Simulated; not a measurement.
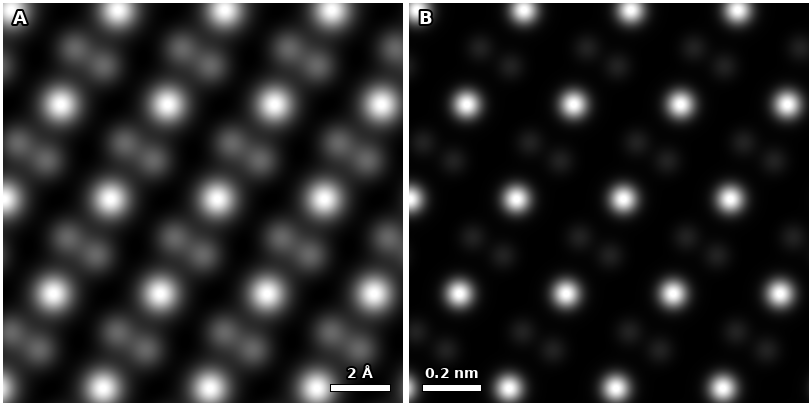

Two simulated images of the same area of CaC$_{2}$ (I4/mmm, No. 139) along [100], with a probe of 0.78 Å. One is incoherent Z contrast (Z^1.7 per atom), the other the projected potential of neutral atoms blurred by the probe (iDPC-like, thin sample). Brightness is counted from the darkest point of the image. Model: the geometry given to an electronic-structure calculation, possibly off equilibrium.

Question: Which panel is which, and how can one tell?

Answer: B is the Z-contrast image and A the potential image. The columns of 1 C per repeat reach about 13 % of the brightest peak (1 Ca) in B but about 40 % in A, mainly since the potential grows much more slowly with atomic number.

The PBE single point behind this (3 atoms in its input) took 4.7 s on one thread (processor not recorded). The program was a development build.
